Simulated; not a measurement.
SrPb3: single-point calculation

- system: SrPb3 (Pm-3m, 4 atoms in the cell)
- method: DFT PBE+D3(BJ), scalar-relativistic, plane waves, PAW, no spin polarisation

The structure derives from a Materials Project entry. It belongs to a series of runs on one base structure; here: input drawn at random. Figures and captions count atoms from 1; the log counts them from 0 in places.

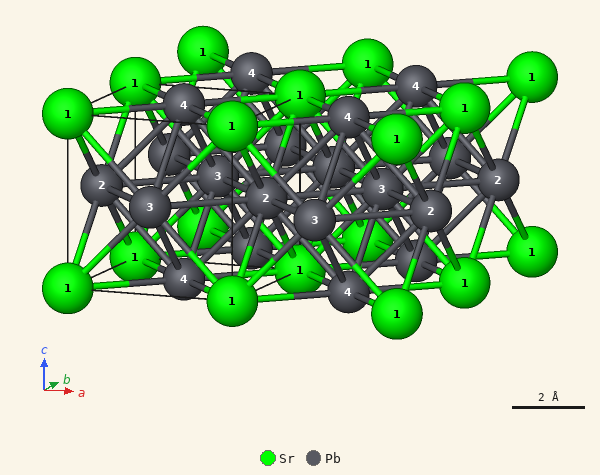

The structure (ball-and-stick view of the cell of the calculation, repeated 2 × 2 × 1, seen slightly off an axis; atoms are numbered from 1 in the order of the input).

**Input**
```yaml
crystal:
  lattice:
    - [5.0048222633, 0.0, 0.0]
    - [0.0, 5.0048222633, 0.0]
    - [0.0, 0.0, 5.0048222633]
  atoms:
    - { symbol: Sr, position: [0.0, 0.0, 0.0] }
    - { symbol: Pb, position: [0.0, 0.5, 0.5] }
    - { symbol: Pb, position: [0.5, 0.0, 0.5] }
    - { symbol: Pb, position: [0.5, 0.5, 0.0] }
basis:
  ecutwfc: 420
kpoints:
  mp_grid: { grid: [4, 4, 4] }
hamiltonian:
  xc: pbe
  dispersion: d3bj
scf:
  occupations: { method: gaussian, width: 0.1 }
output:
  forces: true
  stress: true
  eigenvalues: true
```

Hardware: 1 thread of an x86-64 CPU, shared host.

Run as:
```bash
dft run input.yaml --threads 1 --pin off --max-ram 1331MiB --backend cpu --events-out ev --progress --plain --runs-dir out
```

**Log**
```
Engine: dft, x86_64-unknown-linux-gnu
Pseudopotentials: kind: paw
Pseudopotential: Sr, paw, valence charge 10, recommended cutoff 420 eV (normal), Sr.paw
Pseudopotential: Pb, paw, valence charge 14, recommended cutoff 420 eV (normal), Pb.paw
Functional definition: PBE
  parameter kappa = 0.804
  parameter beta = 0.06672455060314922
  exchange = pbe_x(kappa = kappa, mu = beta*pi^2/3)
  correlation = pbe_c(beta = beta)
Crystal: 4 atoms, lattice volume = 125.362 Å³
Basis set: ecut = 420 eV, 2469 PW (Γ), exchange–correlation on 72×72×72 points (8 copies of the dense FFT grid, shifted against one another)
Bands: 32, of which v1, the nominal top of the filled ones, is band 26 counted from 1 (25 counted from 0)
Symmetry: 48 space group operations
Space group: Pm-3m (ITA 221), of the structure as read, at distance tolerance 5.0e-5 Å
k-points: 10 of 64
Non-local potential: Sr, projectors of the file, l = 0: 3, l = 1: 2, l = 2: 2
Non-local potential: Pb, projectors of the file, l = 0: 2, l = 1: 2, l = 2: 2, l = 3: 2
PAW form: soft (Blöchl's): semilocal exchange-correlation on the pseudo side does not see the compensation charge
PAW one-centre angular grid: Sr, 110 points (default); XC on 64 Gauss nodes
PAW one-centre angular grid: Pb, 590 points (default); XC on 64 Gauss nodes
Initial density: superposition of atomic densities (neutral atoms: chi_scale 0, normalization atom), corrected by the library's trained network
Initial wavefunctions: pseudopotential atomic-orbital guess
Functional: x = pbe(κ = 0.804, μ = 0.2195149727645171), c = pbe(β = 0.06672455060314922)
SCF iter   1: F=—  HF=-39266.270243 eV  |F-HF|=—  |Δ(HF+E_count)|=         —  Δρ=1.67e-3  dr2=1.06e-2  ethr=1.77e-3  ⟨swp⟩=10.3  Hψ=1891  notcnv=0
preconditioner: auto → Resta (q_TF=auto, 2.356 Å⁻¹)  ε∞=3.2  [insulator: Δε(μ)=0.189 eV  Ē_g=15.952 eV  σ=0.100 eV  W_gap=0.75  n_scr=26 (ndim 8)  ℏωp=23.5 eV  f_vac=0.000  D(μ)=3.51/eV (n_scr^D=26)  ε∞_Penn≈3.2]
SCF iter   2: F=—  HF=-39266.269559 eV  |F-HF|=—  |Δ(HF+E_count)|=   6.83e-4  Δρ=8.61e-4  dr2=1.41e-3  ethr=2.03e-5  ⟨swp⟩=2.0  Hψ=571  notcnv=0
SCF iter   3: F=—  HF=-39266.269594 eV  |F-HF|=—  |Δ(HF+E_count)|=   3.43e-5  Δρ=2.89e-4  dr2=1.38e-4  ethr=2.71e-6  ⟨swp⟩=2.0  Hψ=363  notcnv=0
SCF iter   4: F=—  HF=-39266.269630 eV  |F-HF|=—  |Δ(HF+E_count)|=   3.65e-5  Δρ=5.41e-5  dr2=6.30e-6  ethr=2.65e-7  ⟨swp⟩=2.0  Hψ=373  notcnv=0
SCF iter   5: F=—  HF=-39266.269635 eV  |F-HF|=—  |Δ(HF+E_count)|=   4.29e-6  Δρ=7.91e-6  dr2=1.26e-7  ethr=1.21e-8  ⟨swp⟩=2.0  Hψ=369  notcnv=0
SCF iter   6: F=-39266.269635 eV  HF=-39266.269635 eV  |F-HF|=5.46e-10  |Δ(HF+E_count)|=   1.84e-9  Δρ=2.27e-6  dr2=5.04e-9  ethr=1.92e-10  ⟨swp⟩=10.9  Hψ=1581  notcnv=0
SCF 1 converged in 6 iterations: F = -39266.269635 eV  dr2 = 5.04e-9
  greatest PAW one-centre occupation: 0.987 electrons in one spin orbital (limit 2), on the Sr atom at site 0 (counted from 0), in its partial waves of l = 0
SCF converged after 6 iterations
Free energy (F): -39266.269635 eV
Harris-Foulkes:  -39266.269635 eV  (|F-HF|=5.46e-10)
Internal energy: -39266.251955 eV  (E = F + TS)
E sigma→0 (E₀):  -39266.260795 eV
Entropy (-TS):   -0.017679 eV (-4.420 meV/atom)
Fermi energy:    10.159888 eV
--- Per-component energies (eV) ---
  E_band       = -212.245884
  E_kinetic    = 1114.840193
  E_local      = -3797.229503  (includes V_loc(G=0)·N_el)
  E_nonlocal   = 1250.312001
  E_hartree    = 1414.762925
  E_xc         = -835.423763
  E_vxc        = -559.588548  (∫ρ·V_xc dr)
  E_paw        = -33914.388353  (= ΣΔE_a)
  E_vpaw       = -1050.109134  (= ΣTr[D̂ρ^β])
  E_aug_tail   = 0.000145  (compensation charges beyond the density's cutoff)
  E_ewald      = -4497.602103
  E_disp       = -1.523498  (pairwise vdW)
  E_smearing   = -0.017679  (= −TS)
  E_closure    = 0.000000  (closes the sum)
  Σ components = -39266.269635   (vs F -39266.269635, Δ=0.00e0)
--- Forces (eV/Å), atoms counted from 1 ---
  atom   1  Sr    -0.00000000     0.00000000    -0.00000000
  atom   2  Pb     0.00000000    -0.00000000    -0.00000000
  atom   3  Pb    -0.00000000    -0.00000000     0.00000000
  atom   4  Pb     0.00000000    -0.00000000     0.00000000
  max |Σ_I F_I| component: 4.34e-29 eV/Å
--- Stress (GPa, compression-positive) ---
       -0.353754       0.000000       0.000000
        0.000000      -0.353754      -0.000000
        0.000000      -0.000000      -0.353754
  P = ⅓ Tr σ = -0.3538 GPa (-3.538 kbar)
--- Band table (eV; the first three rows and the last of 10) ---
  k-point 0: bands = ["-25.3786", "-7.4420", "-7.4420", "-7.4420", "-6.7487", "-6.7487", "-6.7487", "-6.7272", "-6.6231", "-6.6231", "-6.5519", "-6.5519", "-6.5519", "-6.4916", "-6.4916", "-6.3996", "-6.3744", "-6.3744", "-6.3744", "-0.5277", "3.4634", "3.4634", "7.9858", "7.9858", "7.9858", "12.1797", "12.1797", "12.1797", "12.4812", "12.9090", "12.9090", "13.3777"]
  k-point 1: bands = ["-25.3782", "-7.4866", "-7.4677", "-7.4677", "-6.7407", "-6.6925", "-6.6925", "-6.6828", "-6.6111", "-6.5929", "-6.5599", "-6.5273", "-6.5273", "-6.5141", "-6.4911", "-6.4295", "-6.4295", "-6.4253", "-6.3744", "-0.1544", "2.5703", "3.5577", "8.2072", "8.2072", "8.7360", "10.2780", "11.1211", "11.1211", "12.5996", "13.4339", "13.7120", "13.7721"]
  k-point 2: bands = ["-25.3778", "-7.5283", "-7.4915", "-7.4915", "-6.7320", "-6.6152", "-6.5979", "-6.5686", "-6.5652", "-6.5652", "-6.5635", "-6.5609", "-6.5609", "-6.5458", "-6.4993", "-6.4993", "-6.4930", "-6.4654", "-6.3744", "0.5916", "1.4228", "3.6619", "8.4830", "8.4830", "9.4307", "9.7836", "10.5305", "10.5305", "11.2726", "13.4125", "13.4125", "13.4950"]
  k-point 9: bands = ["-25.3768", "-7.4663", "-7.4663", "-7.4663", "-6.6653", "-6.6653", "-6.6653", "-6.6647", "-6.6396", "-6.6396", "-6.6396", "-6.5218", "-6.5218", "-6.5191", "-6.5191", "-6.5191", "-6.3985", "-6.3985", "-6.3985", "2.0991", "2.0991", "2.0991", "6.2826", "7.5338", "7.5338", "7.5338", "12.1939", "14.5441", "14.5441", "14.7207", "14.7207", "14.7207"]
```

**Results in brief**

| quantity | value |
| --- | --- |
| outcome | converged |
| space group (tolerance 0.01 Å) | Pm-3m (221) |
| electrons treated | 52 |
| free energy | −39266.2696 eV |
| Fermi energy | 10.160 eV |
| gap on the k-point mesh | none (metallic) |
| pressure | −0.35 GPa |
| largest force (length of the vector) | under 0.001 eV/Å |
| wall time | 4.7 s |
| peak memory | 0.38 GiB |

**Notes**

Spin–orbit coupling is left out, which matters for Pb.
